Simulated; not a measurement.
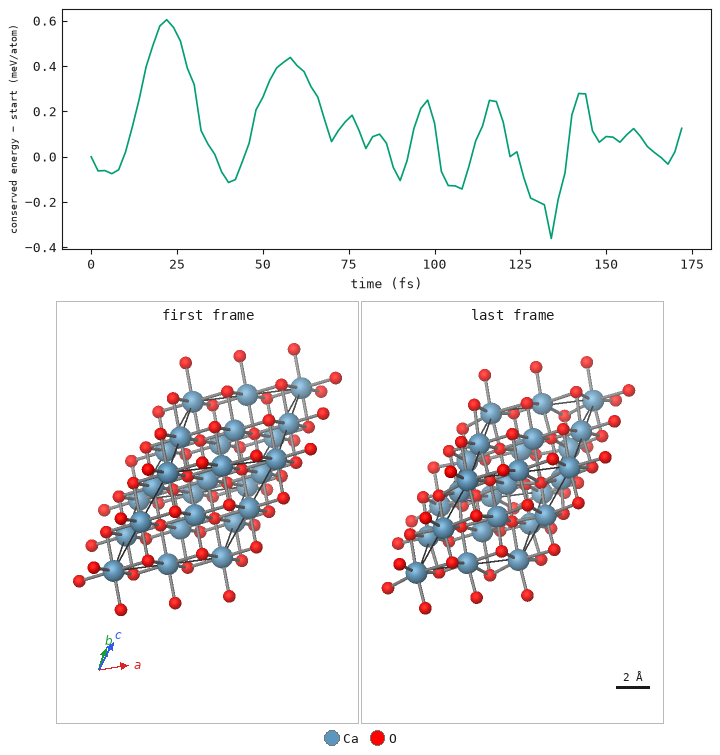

First-principles dynamics of a 16-atom cell of CaO (set up in Fm-3m), 172 fs long. Style: ball-and-stick. Shown: the reduced simulation cell, from a free direction. Bonds to atoms that aren't drawn are left out. Lengths and directions refer to the drawn axes.

All numbers below come from DFT PBE, scalar-relativistic, plane waves, PAW. Settings: plane-wave cutoff 420 eV; k-point mesh 2 × 2 × 2; Fermi-Dirac smearing 0.155 eV; volume 1.06 times that of the reference cell; Langevin thermostat and barostat (NPT); set temperature 1800 K; time step 2 fs; friction 0.005 per fs; target pressure 10 GPa.

Check the integration.

Answer. The conserved quantity stays between −0.36 and 0.61 meV per atom of its start. A straight-line fit has a slope that amounts to −0.23 meV per atom over 172 fs (0.1 % of the mean kinetic energy), and the ripple about it is 0.4 % of the kinetic energy's fluctuation. With a drift under 2 % and a ripple under 7 %, the integration is accurate. The mean temperature in the second half is 1642 K (standard deviation 133 K). The potential energy in the second half lies on average 222 meV per atom above the first frame. The mean pressure there is 22.6 GPa. The volume ends −16.5 % from the start.

The PBE dynamics run behind this (16 atoms in its input) took 95 s of wall time on 4 threads of Intel Xeon 6975P-C (Granite Rapids), with a peak memory of 0.75 GiB. Launch command: `dft run input.yaml --threads 4 --pin off --max-ram 5120MiB --backend cpu --events-out ev --progress --plain --runs-dir out`. The host was shared, and the program was a development build.
